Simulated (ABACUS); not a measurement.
**Energy of MgGeP₂ along an even scaling of the cell**

System: MgGeP₂ (I-42d, 8 atoms in the cell).
Method: Kohn-Sham DFT of a periodic cell, PBE, PseudoDojo NC SR 0.4.1 PBE standard, no spin polarisation (ABACUS 3.10.1).

The 7 runs differ only in the geometry, by an even scaling of the cell at fixed fractional positions. The structure derives from a Materials Project entry.

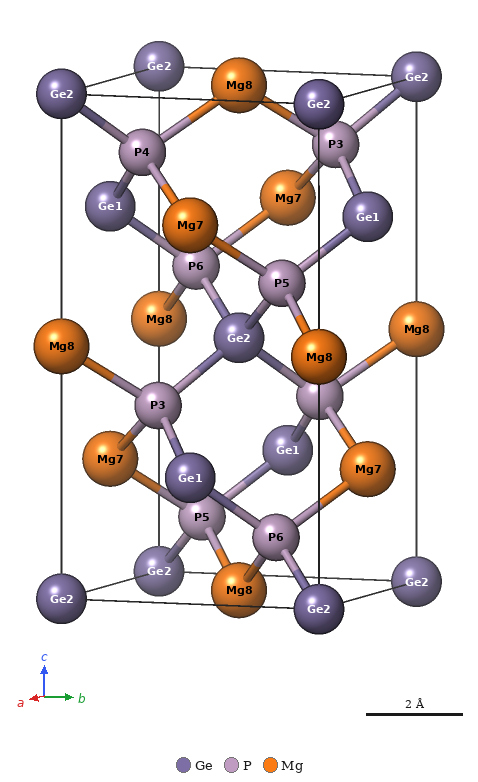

Figure 1. The structure of run 4 (ball-and-stick view of the cell 2 times as large as that of the calculation, set on its symmetry axes, seen slightly off an axis; atoms are numbered from 1 in the order of the input).

### Input file of run 4
```
INPUT_PARAMETERS
suffix              MgGeP2
calculation         scf
basis_type          pw
pseudo_dir          ./
symmetry            1
dft_functional      pbe
ecutwfc             84
pseudo_rcut         10
nspin               1
nbands              41
ks_solver           dav
smearing_method     fd
smearing_sigma      0.00367493
scf_thr             1e-08
scf_nmax            100
mixing_type         broyden
mixing_beta         0.7
cal_force           1
cal_stress          1
kpar                4
```

### File STRU of run 4
```
ATOMIC_SPECIES
Ge 72.6300 Ge.upf
P 30.9738 P.upf
Mg 24.3050 Mg.upf

LATTICE_CONSTANT
1.8897261246

LATTICE_VECTORS
-2.8796417686 2.8796417686 5.3120331278
2.8796417686 -2.8796417686 5.3120331278
2.8796417686 2.8796417686 -5.3120331278

ATOMIC_POSITIONS
Direct

Ge
0.0
2
0.7500000000 0.2500000000 0.5000000000 1 1 1
0.0000000000 0.0000000000 0.0000000000 1 1 1

P
0.0
4
0.6554368600 0.1250000000 0.0304368600 1 1 1
0.0945631400 0.6250000000 0.9695631400 1 1 1
0.3750000000 0.3445631400 0.4695631400 1 1 1
0.8750000000 0.9054368600 0.5304368600 1 1 1

Mg
0.0
2
0.2500000000 0.7500000000 0.5000000000 1 1 1
0.5000000000 0.5000000000 0.0000000000 1 1 1
```

### File KPT of run 4
```
K_POINTS
0
Gamma
7 7 7 0 0 0
```

Command:
```bash
OMP_NUM_THREADS=1 mpirun -np 4 abacus > log
```

Run 5 differs from it as follows:
```diff
--2.8796417686 2.8796417686 5.3120331278
-2.8796417686 -2.8796417686 5.3120331278
-2.8796417686 2.8796417686 -5.3120331278
+-2.8987127997 2.8987127997 5.3472131804
+2.8987127997 -2.8987127997 5.3472131804
+2.8987127997 2.8987127997 -5.3472131804
```

### Results, with one run withheld

```tsv
run	volume per atom (Å³)	free energy per atom, from the lowest run given (meV)	pressure (GPa)	gap on the mesh (eV)
1	20.703	38.35	7.05	1.36
2	21.144	21.63	5.13	1.40
3	21.584	9.92	3.41	1.44
4	22.025	2.70	1.85	1.48
5	22.465	?	?	?
6	22.906	0.00	−0.80	1.50
7	23.346	3.75	−1.93	1.38
```

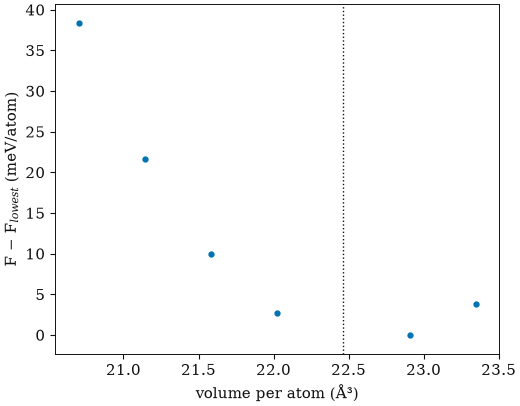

Figure 2. Free energy per atom of the runs given; the dotted line marks run 5.

Fit the runs given and predict run 5.

A cubic polynomial in V^(−2/3) (the Birch–Murnaghan form), fitted to the 6 runs given, misses them by at most 0.01 meV per atom. With x = V^(−2/3) − 0.12768 Å⁻², it reads F = 4.0525 + 3572.3 x + 6.7325e+05 x² + 9.1555e+05 x³ (meV per atom). At run 5 it gives −0.47 meV per atom, and the run itself gives −0.47. The slope of the fit gives a pressure −dF/dV of 0.47 GPa there, and the run prints 0.46 GPa. The fit has its minimum at 22.624 Å³ per atom, where V d²F/dV² gives 65.5 GPa. Cell shape and fractional positions are held, so this is the stiffness under even scaling; the relaxed bulk modulus wasn't computed. The gap on the mesh lies between 1.36 eV (run 1) and 1.50 eV (run 6); run 5 has 1.50 eV. These are gaps of this functional on this mesh, which can miss the band edges; they aren't the measured gap.

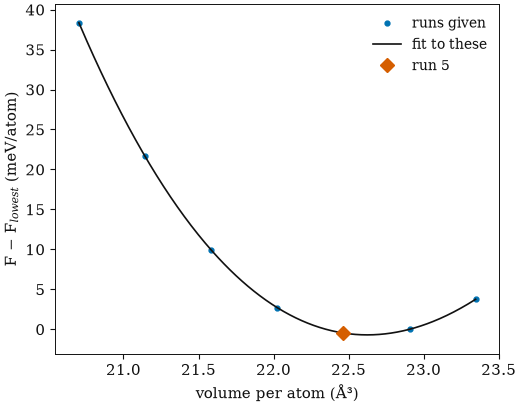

Figure 3. The fit and the withheld run.

### Some lines of the output (run 5)
```
[...]
                             Volume (A^3) = 179.72
 E_Fermi        0.4362459650         5.9354308535
 E_Fermi        0.4743112113         6.4533350989
 E_Fermi        0.4735694764         6.4432432782
 E_Fermi        0.4763582603         6.4811866289
 E_Fermi        0.4768618101         6.4880377753
 E_Fermi        0.4770452814         6.4905340306
 E_Fermi        0.4770577347         6.4907034674
 E_KS(sigma->0) -650.4611435168      -8849.9778794247
 E_Fermi        0.4770731743         6.4909135338
 final etot is -8849.9778794 eV
 EFERMI = 6.4909135338 eV
 TOTAL-PRESSURE: 4.558109 KBAR
 !FINAL_ETOT_IS -8849.9778794303165341 eV
```

Timing: 7 timed runs behind this (PBE equation of state; inputs of 8 atoms) took 2.1 to 2.4 min of wall time each (median 2.1 min), on 4 MPI ranks of Intel Xeon 6975P-C (Granite Rapids). The hosts were shared, so the times are rough.
